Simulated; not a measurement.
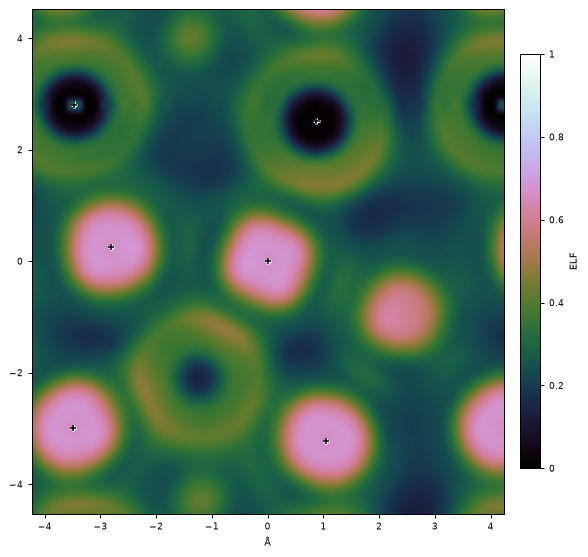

The electron localisation function on a plane through atoms (crosses mark nuclei in the plane).

Level of theory: DFT PBE, scalar-relativistic, plane waves, PAW.

Candidates:
A. Ge2Pt3, a = 6.46 Å, b = 6.95 Å, c = 7.76 Å, α = 90.27°, β = 91.27°, γ = 102.91°. Space group P1; a generated structure, not necessarily the stable one.
B. ZnSe, a = 5.73 Å, b = 5.73 Å, c = 5.73 Å, α = 90.00°, β = 90.00°, γ = 90.00°. Space group F-43m; a structure from a database of computed crystals, not necessarily the ambient phase.
C. Zn15HgSe16 (cell charge −1, with a compensating background) (cell with a defect), a = 9.93 Å, b = 9.93 Å, c = 9.93 Å, α = 109.47°, β = 109.47°, γ = 109.47°. Spin-polarised.

> Which candidate gave the map?

Candidate A: Ge2Pt3 on the (11̄0) plane of the conventional cell, which holds Ge and Pt.

Time and hardware: 3 timed runs behind this (inputs of 2 to 32 atoms) took 6.2 to 83 s of wall time each, on 4 threads of various AMD EPYC and Intel Xeon processors. The hosts were shared, so the times are rough. The program was a development build.
